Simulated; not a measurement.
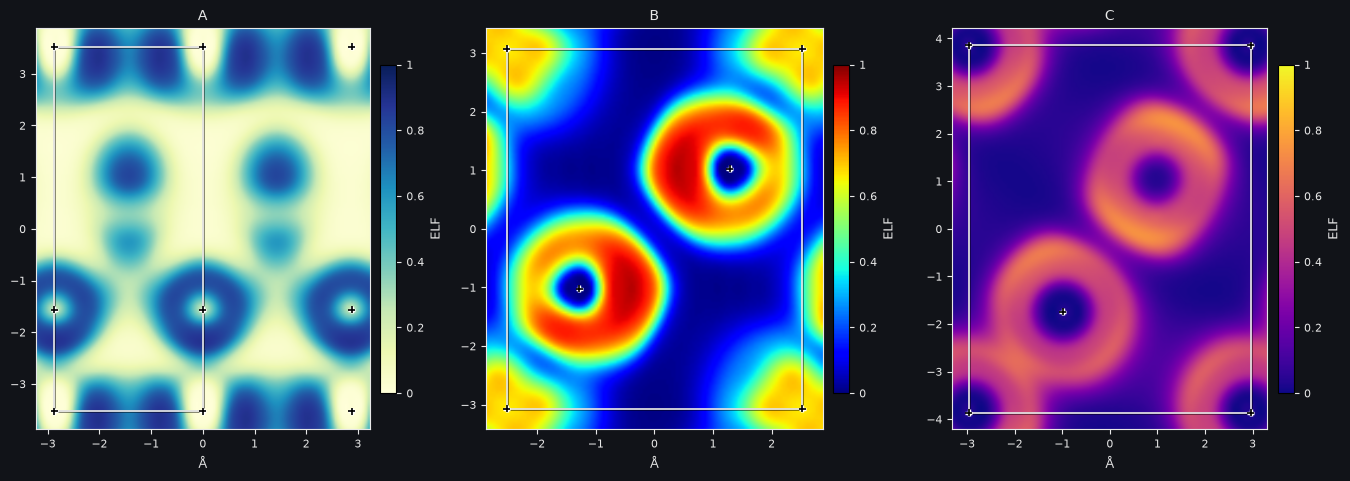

The electron localisation function of 3 systems, each on a plane through atoms (crosses mark nuclei in the plane).

Theory: DFT, PBE, plane-wave PAW, default files, scalar-relativistic.

System 1: Te, the (110) plane of the conventional cell. Space group P3₁21.

```
Te
1.0
     4.45800    0.00000    0.00000
    -2.22900    3.86074    0.00000
     0.00000    0.00000    5.92500
Te
3
Direct
  0.72535 0.00000 0.33333
  0.00000 0.72535 0.66667
  0.27465 0.27465 0.00000
```

System 2: PtS$_{2}$, the (110) plane of the conventional cell. Space group P-3m1; computed pressure about 4 GPa in this cell.

```yaml
crystal:
  lattice:
    - [3.54320, 0.00000, 0.00000]
    - [-1.77160, 3.06850, 0.00000]
    - [0.00000, 0.00000, 5.03880]
  atoms:
    - { symbol: Pt, position: [0.00000, 0.00000, 0.00000] }
    - { symbol: S, position: [0.33333, 0.66667, 0.24490] }
    - { symbol: S, position: [0.66667, 0.33333, 0.75510] }
```

System 3: B$_{2}$O, the (010) plane of the conventional cell. Space group P-3m1; computed pressure about −20 GPa in this cell.

```xyz
6
Lattice="2.8790 0.0000 0.0000 -1.4395 2.4933 0.0000 0.0000 0.0000 7.0520" Properties=species:S:1:pos:R:3 pbc="T T T"
B     0.0000    0.0000    2.6769
B     0.0000    0.0000    4.3751
B     1.4395    0.8311    0.1731
B     0.0000    1.6622    6.8789
O     1.4395    0.8311    2.1294
O     0.0000    1.6622    4.9226
```

> Match each panel to its system.

Panel A is system 3, B$_{2}$O: the plane holds B and O. B–O (1.96 Å): the ELF peaks at about 0.90 in the valence shell of O, 0.6 Å from its nucleus, and is about 0.55 at the midpoint. Panel B is system 2, PtS$_{2}$: the plane holds Pt and S. Pt–S (2.39 Å): the ELF peaks at about 0.90 in the valence shell of S, 0.8 Å from its nucleus, and is about 0.45 at the midpoint. Panel C is system 1, Te: the plane holds Te. Te–Te (2.90 Å): the ELF peaks at about 0.65 between the atoms.

Run times: 3 timed runs behind this (inputs of 3 to 6 atoms) took 26 to 79 s of wall time each, on one thread of Arm Neoverse N1. Launch command: `dft run input.yaml --threads 1 --pin off --max-ram 3072MiB --backend cpu --events-out ev --progress --plain --runs-dir out`. The hosts were shared, so the times are rough. The program was a development build.
